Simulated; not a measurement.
A series of calculations on ZnPt3

## 1. Vibrations

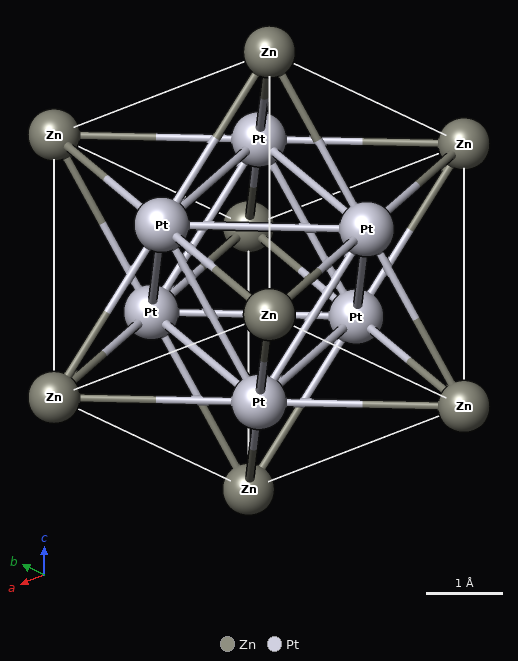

Phonons of solid ZnPt3 at 0.98 times its rest volume, space group Pm-3m (No. 221), at the zone centre. Style: ball-and-stick. Shown: the cell of the calculation, from a free direction.

Level of theory: DFT PBEsol, scalar-relativistic, plane waves, PAW. Set-up: plane-wave cutoff 420 eV; k-point mesh 12 × 12 × 12; occupations fermi dirac; smearing width 0.15 eV; no spin polarisation.

The frequencies depend somewhat on the k-mesh and the smearing.

> Give the spectrum at this point.

The calculation's cell holds 4 atoms, so there are 9 optical modes, in 3 levels. The optical modes span T₂u + 2T₁u. No level is unstable.

```tsv
level	symmetry	frequency (cm⁻¹)	activity
1	T₂u	116	silent
2	T₁u	144	infrared-active
3	T₁u	208	infrared-active
```

In this calculation the crystal has no gap, so free carriers would screen its infrared response.

The displacement patterns (one member of each degenerate set):

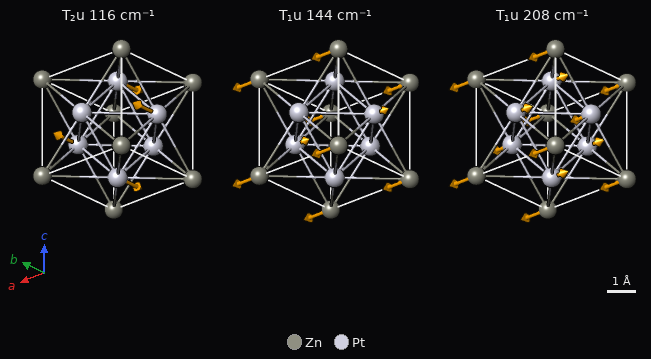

## 2. Vibrations

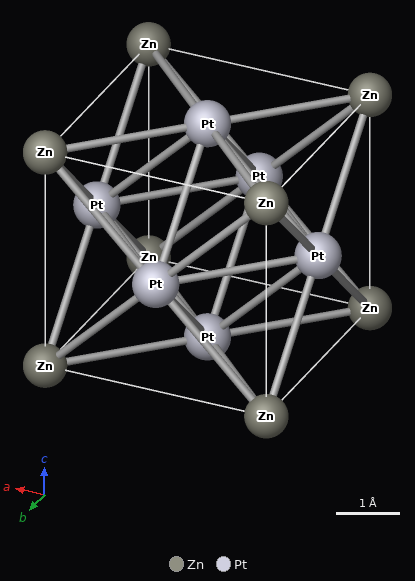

Phonons of solid ZnPt3 at 1.02 times its rest volume, at the zone centre. A ball-and-stick model of the cell of the calculation, seen from a free direction.

The calculation used DFT PBEsol, scalar-relativistic, plane waves, PAW.

Input file:
```yaml
crystal:
  lattice:
    - [3.9029526186, 0.0, 0.0]
    - [0.0, 3.9029526186, 0.0]
    - [0.0, 0.0, 3.9029526186]
  atoms:
    - { symbol: Zn, position: [0.0, 0.0, 0.0] }
    - { symbol: Pt, position: [0.0, 0.5, 0.5] }
    - { symbol: Pt, position: [0.5, 0.0, 0.5] }
    - { symbol: Pt, position: [0.5, 0.5, 0.0] }
basis:
  ecutwfc: 420
kpoints:
  mp_grid: { grid: [12, 12, 12] }
hamiltonian:
  xc: pbesol
scf:
  occupations: { method: fermi_dirac, width: 0.15 }
output:
  eigenvalues: true
phonons:
  method: dfpt
  eigenvectors: true
```

Command:
```bash
dft run input.yaml --threads 1 --pin off --max-ram 3072MiB --backend cpu --events-out ev --progress --plain --runs-dir out
```

The frequencies depend somewhat on the k-mesh and the smearing.

Q: List the optical modes.

A: The calculation's cell holds 4 atoms, so there are 9 optical modes, in 3 levels. The optical modes span T₂u + 2T₁u. No level is unstable.

```json
{"level": "1", "symmetry": "T₂u", "frequency (cm⁻¹)": "105", "activity": "silent"}
{"level": "2", "symmetry": "T₁u", "frequency (cm⁻¹)": "128", "activity": "infrared-active"}
{"level": "3", "symmetry": "T₁u", "frequency (cm⁻¹)": "187", "activity": "infrared-active"}
```

In this calculation the crystal has no gap, so free carriers would screen its infrared response.

The displacement patterns (one member of each degenerate set):

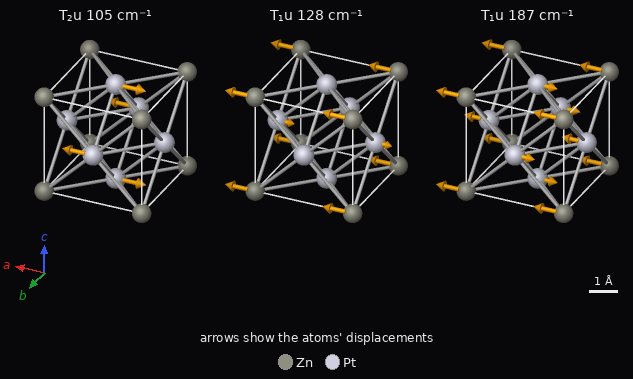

## 3. Softest mode

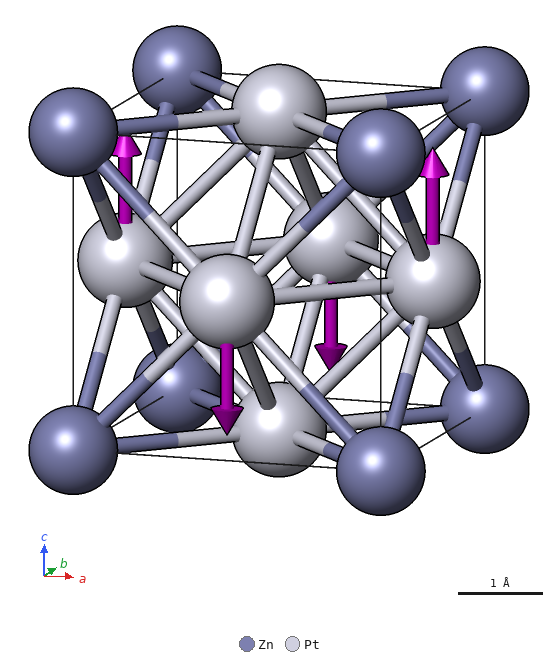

The lowest optical mode of solid ZnPt3, space group Pm-3m (No. 221), at the zone centre. Displacements are drawn as purple arrows; their common scale and sign are arbitrary. The picture is a ball-and-stick view of the cell of the calculation, seen slightly off an axis.

Level of theory: DFT PBEsol, scalar-relativistic, plane waves, PAW. Settings: plane-wave cutoff 420 eV; k-point mesh 12 × 12 × 12; occupations fermi dirac; smearing width 0.15 eV; no spin polarisation.

The frequencies depend somewhat on the k-mesh and the smearing.

Q: Is this crystal at a minimum with respect to the drawn distortion?

A: Yes: this softest mode has a real frequency, and so have all others here. That speaks for this wave vector alone: the rest of the zone isn't judged here. This is the T₂u mode (triply degenerate; one member of the set is drawn) at 110 cm⁻¹, the lowest optical level, silent by symmetry (neither infrared- nor Raman-active). The Zn atoms stay at rest; atoms of one kind move against one another, with no net shift of their sublattice.

Cost: 3 timed runs behind this (PBEsol phonon) needed 9.9 to 14 min of wall time each, on one thread of Arm Neoverse N1 or Arm Neoverse V1. The hosts were shared with other jobs. The program was a development build.
